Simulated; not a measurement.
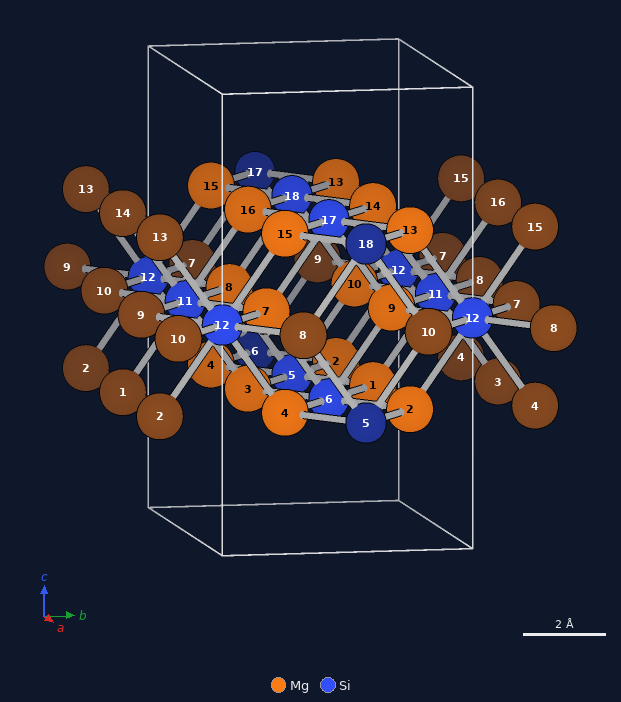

*The input geometry (ball-and-stick view of the cell of the calculation, with the vacuum cut short, seen slightly off an axis; neighbours outside the cell are drawn fainter; atoms are numbered from 1 in the order of the input). An atom can appear more than once, as a periodic image.*

**Mg$_{2}$Si: geometry relaxation (part 1 of 3)**

System: Mg$_{2}$Si (slab, 18 atoms in the cell).
Method: DFT PBE+D3(BJ), scalar-relativistic, plane waves, PAW, no spin polarisation.

The structure derives from an entry of the Crystallography Open Database. The input holds or restrains some coordinates. It belongs to a series of runs on one base structure; here: clean slab, lower planes held. Figures and captions count atoms from 1; the log counts them from 0 in places.

## Output
```
Engine: dft, x86_64-unknown-linux-gnu
Pseudopotentials: kind: paw
Pseudopotential: Mg, paw, valence charge 10, recommended cutoff 420 eV (normal), Mg.paw
Pseudopotential: Si, paw, valence charge 4, recommended cutoff 420 eV (normal), Si.paw
Functional definition: PBE
  parameter kappa = 0.804
  parameter beta = 0.06672455060314922
  exchange = pbe_x(kappa = kappa, mu = beta*pi^2/3)
  correlation = pbe_c(beta = beta)
Crystal: 18 atoms, lattice volume = 1137.514 Å³
Basis set: ecut = 420 eV, 22261 PW (Γ), exchange–correlation on 120×90×288 points (8 copies of the dense FFT grid, shifted against one another)
Bands: 90, of which v1, the nominal top of the filled ones, is band 72 counted from 1 (71 counted from 0)
Symmetry: 8 space group operations
k-points: 4 of 6
Non-local potential: Mg, projectors of the file, l = 0: 3, l = 1: 2, l = 2: 1
Non-local potential: Si, projectors of the file, l = 0: 2, l = 1: 2, l = 2: 2
PAW form: soft (Blöchl's): semilocal exchange-correlation on the pseudo side does not see the compensation charge
PAW one-centre angular grid: Mg, 110 points (default); XC on 64 Gauss nodes
PAW one-centre angular grid: Si, 110 points (default); XC on 64 Gauss nodes
Initial density: superposition of atomic densities (neutral atoms: chi_scale 0, normalization atom), corrected by the library's trained network
Initial wavefunctions: pseudopotential atomic-orbital guess
Functional: x = pbe(κ = 0.804, μ = 0.2195149727645171), c = pbe(β = 0.06672455060314922)
SCF iter   1: F=—  HF=-26900.372628 eV  |F-HF|=—  |Δ(HF+E_count)|=         —  Δρ=2.78e-3  dr2=3.43e-1  ethr=1.77e-3  p=-0.000 e·Å  D=-1.09e-14 V/Å  ΔV_dip=0.00 eV  dr2_dipole=9.83e-8  V_vac-E_F(+/−)=3.84/3.84 eV  ⟨swp⟩=9.0  Hψ=1853  notcnv=0  defer=14
efield: sawtooth ramp at fractional position 0.9800 (placed from the atoms, in the widest stretch of the axis that holds none; the zero of the levels goes with the place), width 0.0400; the density the first Hamiltonian is built on has a dipole p = -0.000 e·Å; the dipole correction subtracts the counter field D = -1.09e-14 V/Å, which shifts the + side's vacuum level by +0.00 eV against the − side's; the planar-averaged density in the ramp window peaks in size at 3.3e-5 e/Å³
preconditioner: auto → LDOS  [insulator: Δε(μ)=0.115 eV  Ē_g=5.743 eV  σ=0.050 eV  W_gap=0.88  n_scr=130 (ndim 8)  ℏωp=7.6 eV  f_vac=0.576  D(μ)=3.37/eV (n_scr^D=6)  ε∞_Penn≈2.8  β→1.0]
SCF iter   2: F=—  HF=-26900.329722 eV  |F-HF|=—  |Δ(HF+E_count)|=   4.29e-2  Δρ=1.19e-3  dr2=6.08e-2  ethr=2.38e-4  p=-0.000 e·Å  D=-7.47e-6 V/Å  ΔV_dip=0.00 eV  dr2_dipole=4.96e-8  V_vac-E_F(+/−)=4.09/4.09 eV  ⟨swp⟩=3.0  Hψ=542  notcnv=0  defer=52
SCF iter   3: F=—  HF=-26900.322724 eV  |F-HF|=—  |Δ(HF+E_count)|=   7.00e-3  Δρ=2.70e-4  dr2=2.20e-3  ethr=4.22e-5  p=-0.000 e·Å  D=-4.80e-6 V/Å  ΔV_dip=0.00 eV  dr2_dipole=2.07e-8  V_vac-E_F(+/−)=4.05/4.05 eV  ⟨swp⟩=2.0  Hψ=424  notcnv=0  defer=52
SCF iter   4: F=—  HF=-26900.323554 eV  |F-HF|=—  |Δ(HF+E_count)|=   8.30e-4  Δρ=6.77e-5  dr2=1.10e-4  ethr=1.52e-6  p=-0.000 e·Å  D=-1.79e-6 V/Å  ΔV_dip=0.00 eV  dr2_dipole=4.56e-9  V_vac-E_F(+/−)=4.07/4.07 eV  ⟨swp⟩=2.2  Hψ=406  notcnv=0  defer=52
iter 5 did not close the SCF: its close was put off for the readings that it lacked (scf_convergence_deferred on its scf_iter line)
SCF iter   5: F=-26900.323657 eV  HF=-26900.323638 eV  |F-HF|=1.93e-5  |Δ(HF+E_count)|=   8.35e-5  Δρ=2.55e-5  dr2=9.48e-6  ethr=7.64e-8  p=-0.000 e·Å  D=-9.34e-7 V/Å  ΔV_dip=0.00 eV  dr2_dipole=7.40e-10  V_vac-E_F(+/−)=4.07/4.07 eV  ⟨swp⟩=2.8  Hψ=422  notcnv=0  defer=52
SCF iter   6: F=-26900.323660 eV  HF=-26900.323656 eV  |F-HF|=3.43e-6  |Δ(HF+E_count)|=   1.84e-5  Δρ=8.11e-6  dr2=9.42e-7  ethr=6.58e-9  p=-0.000 e·Å  D=-4.89e-7 V/Å  ΔV_dip=0.00 eV  dr2_dipole=3.47e-10  V_vac-E_F(+/−)=4.07/4.07 eV  ⟨swp⟩=38.2  Hψ=3472  notcnv=0
SCF 1 converged in 6 iterations: F = -26900.323660 eV  dr2 = 9.42e-7
  greatest PAW one-centre occupation: 1.000 electrons in one spin orbital (limit 2), on the Mg atom at site 9 (counted from 0), in its partial waves of l = 0
relax step   1: F+E_penalty+E_count = -26900.32365980 eV  Δ(F+E_penalty+E_count) = +0.000e0 eV  max|allowed force component| = 5.079e-1 eV/Å  Δτ_max = 0.0000 Å  (6 SCF iters, dr2 threshold 2.25e-5 eV, accepted)
Initial density: handed on by an earlier stage of this run
Initial wavefunctions: those handed on with the density
iter 1 solved again at ethr=3.90e-4 eV; its pass at ethr=3.10e-3 eV (dr2=5.62e-1 eV) is discarded
SCF iter   1: F=—  HF=-26900.538661 eV  |F-HF|=—  |Δ(HF+E_count)|=         —  Δρ=3.97e-3  dr2=5.65e-1  ethr=3.90e-4  p=-0.000 e·Å  D=-4.65e-7 V/Å  ΔV_dip=0.00 eV  dr2_dipole=1.77e-2  V_vac-E_F(+/−)=4.03/4.03 eV  ⟨swp⟩=1.2  Hψ=1317  notcnv=0  defer=49
efield: sawtooth ramp at fractional position 0.9800 (handed on by an earlier solve), width 0.0400; the density the first Hamiltonian is built on has a dipole p = -0.000 e·Å; the dipole correction subtracts the counter field D = -4.65e-7 V/Å, which shifts the + side's vacuum level by +0.00 eV against the − side's; the planar-averaged density in the ramp window peaks in size at 9.8e-7 e/Å³
preconditioner: auto → LDOS  [insulator: Δε(μ)=0.055 eV  Ē_g=5.773 eV  σ=0.050 eV  W_gap=0.57  n_scr=130 (ndim 8)  ℏωp=7.6 eV  f_vac=0.572  D(μ)=5.89/eV (n_scr^D=16)  ε∞_Penn≈2.7  β→1.0]
SCF iter   2: F=—  HF=-26900.434847 eV  |F-HF|=—  |Δ(HF+E_count)|=   1.04e-1  Δρ=1.34e-3  dr2=9.31e-2  ethr=3.90e-4  p=-0.031 e·Å  D=-4.90e-3 V/Å  ΔV_dip=0.10 eV  dr2_dipole=1.63e-2  V_vac-E_F(+/−)=4.09/3.99 eV  ⟨swp⟩=3.0  Hψ=438  notcnv=0  defer=49
SCF iter   3: F=—  HF=-26900.427124 eV  |F-HF|=—  |Δ(HF+E_count)|=   7.72e-3  Δρ=8.24e-4  dr2=3.34e-2  ethr=6.47e-5  p=-0.014 e·Å  D=-2.27e-3 V/Å  ΔV_dip=0.05 eV  dr2_dipole=2.24e-4  V_vac-E_F(+/−)=4.06/4.02 eV  ⟨swp⟩=2.0  Hψ=499  notcnv=0  defer=50
SCF iter   4: F=—  HF=-26900.423312 eV  |F-HF|=—  |Δ(HF+E_count)|=   3.81e-3  Δρ=2.56e-4  dr2=1.95e-3  ethr=2.32e-5  p=-0.012 e·Å  D=-1.85e-3 V/Å  ΔV_dip=0.04 eV  dr2_dipole=3.34e-4  V_vac-E_F(+/−)=4.06/4.02 eV  ⟨swp⟩=2.0  Hψ=380  notcnv=0  defer=50
SCF iter   5: F=—  HF=-26900.423806 eV  |F-HF|=—  |Δ(HF+E_count)|=   4.94e-4  Δρ=1.31e-4  dr2=1.38e-3  ethr=1.35e-6  p=-0.009 e·Å  D=-1.37e-3 V/Å  ΔV_dip=0.03 eV  dr2_dipole=4.80e-4  V_vac-E_F(+/−)=4.06/4.03 eV  ⟨swp⟩=2.0  Hψ=421  notcnv=0  defer=50
SCF iter   6: F=—  HF=-26900.423808 eV  |F-HF|=—  |Δ(HF+E_count)|=   1.81e-6  Δρ=5.42e-5  dr2=2.32e-4  ethr=9.57e-7  p=-0.006 e·Å  D=-9.57e-4 V/Å  ΔV_dip=0.02 eV  dr2_dipole=8.37e-5  V_vac-E_F(+/−)=4.06/4.04 eV  ⟨swp⟩=2.0  Hψ=356  notcnv=0  defer=50
SCF iter   7: F=—  HF=-26900.423805 eV  |F-HF|=—  |Δ(HF+E_count)|=   2.57e-6  Δρ=2.03e-5  dr2=6.62e-5  ethr=1.61e-7  p=-0.004 e·Å  D=-6.92e-4 V/Å  ΔV_dip=0.01 eV  dr2_dipole=2.55e-5  V_vac-E_F(+/−)=4.06/4.04 eV  ⟨swp⟩=2.0  Hψ=385  notcnv=0  defer=50
SCF iter   8: F=-26900.423791 eV  HF=-26900.423802 eV  |F-HF|=1.06e-5  |Δ(HF+E_count)|=   3.29e-6  Δρ=1.20e-5  dr2=1.09e-5  ethr=1.12e-8  p=-0.004 e·Å  D=-5.64e-4 V/Å  ΔV_dip=0.01 eV  dr2_dipole=3.83e-6  V_vac-E_F(+/−)=4.06/4.04 eV  ⟨swp⟩=25.2  Hψ=3262  notcnv=0
SCF 2 converged in 8 iterations: F = -26900.423791 eV  dr2 = 1.09e-5
relax step   2: F+E_penalty+E_count = -26900.42379149 eV  Δ(F+E_penalty+E_count) = -1.001e-1 eV  max|allowed force component| = 3.716e-1 eV/Å  Δτ_max = 0.1940 Å  (8 SCF iters, dr2 threshold 1.61e-5 eV, accepted)
SCF iter   1: F=—  HF=-26900.529513 eV  |F-HF|=—  |Δ(HF+E_count)|=         —  Δρ=2.22e-3  dr2=2.07e-1  ethr=6.93e-4  p=-0.004 e·Å  D=-5.64e-4 V/Å  ΔV_dip=0.01 eV  dr2_dipole=5.29e-3  V_vac-E_F(+/−)=4.03/4.02 eV  ⟨swp⟩=4.0  Hψ=797  notcnv=0  defer=44
efield: sawtooth ramp at fractional position 0.9800 (handed on by an earlier solve), width 0.0400; the density the first Hamiltonian is built on has a dipole p = -0.004 e·Å; the dipole correction subtracts the counter field D = -5.64e-4 V/Å, which shifts the + side's vacuum level by +0.01 eV against the − side's; the planar-averaged density in the ramp window peaks in size at 7.9e-7 e/Å³
preconditioner: auto → LDOS  [metal: Δε(μ)=0.052 eV  Ē_g=5.739 eV  σ=0.050 eV  W_gap=0.47  n_scr=130 (ndim 8)  ℏωp=7.6 eV  f_vac=0.577  D(μ)=15.38/eV (n_scr^D=80)  β→1.0]
SCF iter   2: F=—  HF=-26900.510239 eV  |F-HF|=—  |Δ(HF+E_count)|=   1.93e-2  Δρ=5.89e-4  dr2=9.98e-3  ethr=1.44e-4  p=-0.006 e·Å  D=-9.54e-4 V/Å  ΔV_dip=0.02 eV  dr2_dipole=2.35e-4  V_vac-E_F(+/−)=4.06/4.04 eV  ⟨swp⟩=2.0  Hψ=433  notcnv=0  defer=50
SCF iter   3: F=—  HF=-26900.510487 eV  |F-HF|=—  |Δ(HF+E_count)|=   2.48e-4  Δρ=3.35e-4  dr2=4.29e-3  ethr=6.93e-6  p=-0.011 e·Å  D=-1.70e-3 V/Å  ΔV_dip=0.03 eV  dr2_dipole=3.03e-4  V_vac-E_F(+/−)=4.07/4.04 eV  ⟨swp⟩=2.0  Hψ=402  notcnv=0  defer=50
SCF iter   4: F=—  HF=-26900.510887 eV  |F-HF|=—  |Δ(HF+E_count)|=   4.00e-4  Δρ=1.12e-4  dr2=6.33e-4  ethr=2.98e-6  p=-0.012 e·Å  D=-1.84e-3 V/Å  ΔV_dip=0.04 eV  dr2_dipole=1.07e-4  V_vac-E_F(+/−)=4.08/4.04 eV  ⟨swp⟩=2.0  Hψ=396  notcnv=0  defer=50
SCF iter   5: F=—  HF=-26900.510977 eV  |F-HF|=—  |Δ(HF+E_count)|=   9.01e-5  Δρ=5.49e-5  dr2=1.71e-4  ethr=4.40e-7  p=-0.013 e·Å  D=-2.09e-3 V/Å  ΔV_dip=0.04 eV  dr2_dipole=5.49e-5  V_vac-E_F(+/−)=4.08/4.04 eV  ⟨swp⟩=2.0  Hψ=400  notcnv=0  defer=50
SCF iter   6: F=—  HF=-26900.510995 eV  |F-HF|=—  |Δ(HF+E_count)|=   1.82e-5  Δρ=2.59e-5  dr2=1.16e-4  ethr=1.19e-7  p=-0.014 e·Å  D=-2.15e-3 V/Å  ΔV_dip=0.04 eV  dr2_dipole=4.23e-5  V_vac-E_F(+/−)=4.08/4.04 eV  ⟨swp⟩=2.0  Hψ=395  notcnv=0  defer=50
SCF iter   7: F=—  HF=-26900.510989 eV  |F-HF|=—  |Δ(HF+E_count)|=   5.84e-6  Δρ=1.74e-5  dr2=3.71e-5  ethr=8.06e-8  p=-0.013 e·Å  D=-2.15e-3 V/Å  ΔV_dip=0.04 eV  dr2_dipole=1.57e-5  V_vac-E_F(+/−)=4.08/4.04 eV  ⟨swp⟩=2.0  Hψ=323  notcnv=0  defer=50
SCF iter   8: F=—  HF=-26900.510988 eV  |F-HF|=—  |Δ(HF+E_count)|=   1.26e-6  Δρ=9.57e-6  dr2=1.06e-5  ethr=2.57e-8  p=-0.013 e·Å  D=-2.04e-3 V/Å  ΔV_dip=0.04 eV  dr2_dipole=3.68e-6  V_vac-E_F(+/−)=4.08/4.04 eV  ⟨swp⟩=2.0  Hψ=345  notcnv=0  defer=50
SCF iter   9: F=-26900.510987 eV  HF=-26900.510988 eV  |F-HF|=5.75e-7  |Δ(HF+E_count)|=   6.84e-8  Δρ=4.59e-6  dr2=1.21e-6  ethr=5.99e-9  p=-0.013 e·Å  D=-1.99e-3 V/Å  ΔV_dip=0.04 eV  dr2_dipole=3.78e-7  V_vac-E_F(+/−)=4.08/4.04 eV  ⟨swp⟩=24.0  Hψ=2825  notcnv=0
SCF 3 converged in 9 iterations: F = -26900.510987 eV  dr2 = 1.21e-6
relax step   3: F+E_penalty+E_count = -26900.51098737 eV  Δ(F+E_penalty+E_count) = -8.720e-2 eV  max|allowed force component| = 6.672e-2 eV/Å  Δτ_max = 0.0718 Å  (9 SCF iters, dr2 threshold 8.63e-6 eV, accepted)
SCF iter   1: F=—  HF=-26900.512024 eV  |F-HF|=—  |Δ(HF+E_count)|=         —  Δρ=1.60e-4  dr2=1.56e-3  ethr=9.82e-6  p=-0.013 e·Å  D=-1.99e-3 V/Å  ΔV_dip=0.04 eV  dr2_dipole=1.22e-4  V_vac-E_F(+/−)=4.08/4.04 eV  ⟨swp⟩=2.0  Hψ=558  notcnv=0  defer=50
efield: sawtooth ramp at fractional position 0.9800 (handed on by an earlier solve), width 0.0400; the density the first Hamiltonian is built on has a dipole p = -0.013 e·Å; the dipole correction subtracts the counter field D = -1.99e-3 V/Å, which shifts the + side's vacuum level by +0.04 eV against the − side's; the planar-averaged density in the ramp window peaks in size at 7.7e-7 e/Å³
preconditioner: auto → LDOS  [metal: Δε(μ)=0.018 eV  Ē_g=5.748 eV  σ=0.050 eV  W_gap=0.20  n_scr=130 (ndim 8)  ℏωp=7.6 eV  f_vac=0.575  D(μ)=19.16/eV (n_scr^D=104)  β→1.0]
SCF iter   2: F=—  HF=-26900.511761 eV  |F-HF|=—  |Δ(HF+E_count)|=   2.62e-4  Δρ=8.37e-5  dr2=2.20e-4  ethr=1.08e-6  p=-0.015 e·Å  D=-2.36e-3 V/Å  ΔV_dip=0.05 eV  dr2_dipole=3.35e-5  V_vac-E_F(+/−)=4.09/4.04 eV  ⟨swp⟩=2.0  Hψ=494  notcnv=0  defer=50
SCF iter   3: F=—  HF=-26900.511772 eV  |F-HF|=—  |Δ(HF+E_count)|=   1.05e-5  Δρ=3.00e-5  dr2=7.22e-5  ethr=1.53e-7  p=-0.015 e·Å  D=-2.39e-3 V/Å  ΔV_dip=0.05 eV  dr2_dipole=2.03e-5  V_vac-E_F(+/−)=4.09/4.04 eV  ⟨swp⟩=2.2  Hψ=409  notcnv=0  defer=50
SCF iter   4: F=—  HF=-26900.512207 eV  |F-HF|=—  |Δ(HF+E_count)|=   4.35e-4  Δρ=1.48e-5  dr2=3.67e-5  ethr=5.01e-8  p=-0.016 e·Å  D=-2.51e-3 V/Å  ΔV_dip=0.05 eV  dr2_dipole=1.40e-5  V_vac-E_F(+/−)=4.09/4.04 eV  ⟨swp⟩=2.0  Hψ=379  notcnv=0  defer=50
SCF iter   5: F=—  HF=-26900.512205 eV  |F-HF|=—  |Δ(HF+E_count)|=   2.78e-6  Δρ=7.74e-6  dr2=8.98e-6  ethr=2.55e-8  p=-0.016 e·Å  D=-2.59e-3 V/Å  ΔV_dip=0.05 eV  dr2_dipole=4.04e-6  V_vac-E_F(+/−)=4.09/4.04 eV  ⟨swp⟩=2.0  Hψ=359  notcnv=0  defer=50
SCF iter   6: F=—  HF=-26900.512204 eV  |F-HF|=—  |Δ(HF+E_count)|=   7.88e-7  Δρ=5.16e-6  dr2=4.18e-6  ethr=6.24e-9  p=-0.017 e·Å  D=-2.66e-3 V/Å  ΔV_dip=0.05 eV  dr2_dipole=1.43e-6  V_vac-E_F(+/−)=4.09/4.04 eV  ⟨swp⟩=2.0  Hψ=341  notcnv=0  defer=50
SCF iter   7: F=—  HF=-26900.512204 eV  |F-HF|=—  |Δ(HF+E_count)|=   1.53e-7  Δρ=3.10e-6  dr2=9.15e-7  ethr=2.90e-9  p=-0.017 e·Å  D=-2.68e-3 V/Å  ΔV_dip=0.05 eV  dr2_dipole=2.44e-7  V_vac-E_F(+/−)=4.09/4.04 eV  ⟨swp⟩=2.0  Hψ=334  notcnv=0  defer=50
SCF iter   8: F=-26900.512204 eV  HF=-26900.512204 eV  |F-HF|=3.68e-8  |Δ(HF+E_count)|=   1.24e-7  Δρ=1.40e-6  dr2=9.44e-8  ethr=6.94e-11  p=-0.017 e·Å  D=-2.68e-3 V/Å  ΔV_dip=0.05 eV  dr2_dipole=1.24e-8  V_vac-E_F(+/−)=4.09/4.04 eV  ⟨swp⟩=18.2  Hψ=2656  notcnv=0
SCF 4 converged in 8 iterations: F = -26900.512204 eV  dr2 = 9.44e-8
relax step   4: F+E_penalty+E_count = -26900.51220376 eV  Δ(F+E_penalty+E_count) = -1.216e-3 eV  max|allowed force component| = 2.461e-2 eV/Å  Δτ_max = 0.0108 Å  (8 SCF iters, accepted)
```

Run time: a run of the PBE+D3(BJ) relaxation behind this (18 atoms in its input) took 57 s on 4 threads of Arm Neoverse V1, with a peak memory of 1.8 GiB. Launch command: `dft run input.yaml --threads 4 --pin off --max-ram 12288MiB --backend cpu --events-out ev --progress --plain --runs-dir out`. The host was shared with other jobs. The program was a development build.
